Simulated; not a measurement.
Input

```
crystal:
  lattice:
    - [3.8201630995, 0.0, 0.0]
    - [0.0, 3.8201630995, 0.0]
    - [0.0, 0.0, 22.2260821294]
  atoms:
    - { symbol: Sn, position: [0.75, 0.25, 0.2024648327] }
    - { symbol: O, position: [0.25, 0.25, 0.2556240231] }
    - { symbol: O, position: [0.75, 0.75, 0.2556240231] }
    - { symbol: Sn, position: [0.25, 0.75, 0.3087832136] }
    - { symbol: Sn, position: [0.375, 1.25, 0.482003126] }
    - { symbol: O, position: [-0.125, 1.25, 0.5351623164] }
    - { symbol: O, position: [0.375, 1.75, 0.5351623164] }
    - { symbol: Sn, position: [-0.125, 1.75, 0.5883215068] }
basis:
  ecutwfc: 420
kpoints:
  mp_grid: { grid: [7, 7, 1] }
hamiltonian:
  xc: pbe
  pseudopotentials: { kind: paw, paw: { folder: soft_1 } }
  dispersion: d3bj
scf:
  occupations: { method: gaussian, width: 0.05 }
output:
  forces: true
  eigenvalues: true
  write_density: true
  write_potential: true
  elf: true
  volumetric_format: npy
efield:
  axis: 3
  dipole_correction: true
  ramp_width: 0.04
```

Run with:

```sh
dft run input.yaml --threads 2 --pin off --max-ram 6144MiB --backend cpu --events-out ev --progress --plain --runs-dir out
```

A point of a scan over the structure, not its minimum; PAW files of the earlier set (soft_1).

All numbers below come from an electronic-structure code, DFT PBE+D3(BJ), scalar-relativistic, plane waves, PAW.

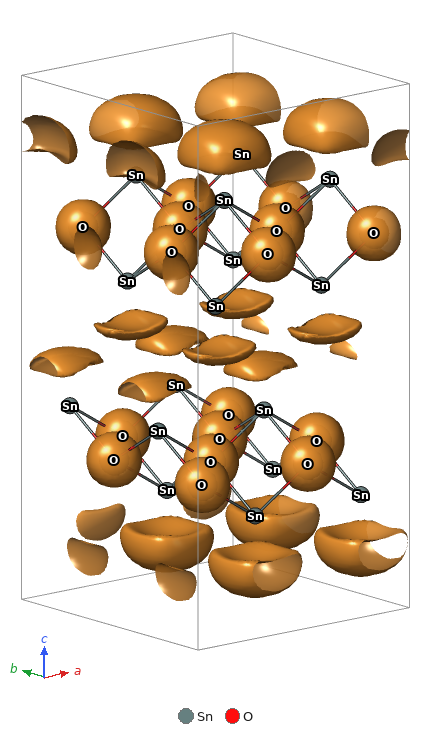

SnO (slab). Isosurface of the electron localisation function at 0.75 (orange), seen at an oblique angle. Core shells and regions of very low density are left out. Sticks mark near contacts.

In a PAW calculation such maps are meaningful between the atoms, not at the nuclei.

> Describe the localisation domains.

The surface consists of four lobes on Sn, pointing away from the bonds (lone pairs) and four regions wrapped around O (the valence shell of each), counted in one cell of 8 atoms. Counts are for one cell; the picture repeats the cell along the surface. Along the contacts the grid gives the following. Sn–O (2.25 Å): the ELF peaks at about 0.85 in the valence shell of O, 0.6 Å from its nucleus, and is about 0.20 at the midpoint: no shared electron pair shows on this line.

> Does the calculation make it a metal, or give it a gap?

It is gapped, with a Kohn–Sham gap of 2.3 eV at the computed k-points (the band edges may lie off the mesh, which would make the gap smaller).

Time and hardware: the PBE+D3(BJ) single point behind this (8 atoms in its input) took 35 s of wall time on 2 threads of Arm Neoverse N1, with a peak memory of 0.57 GiB. The host was shared with other jobs. The program was a development build.
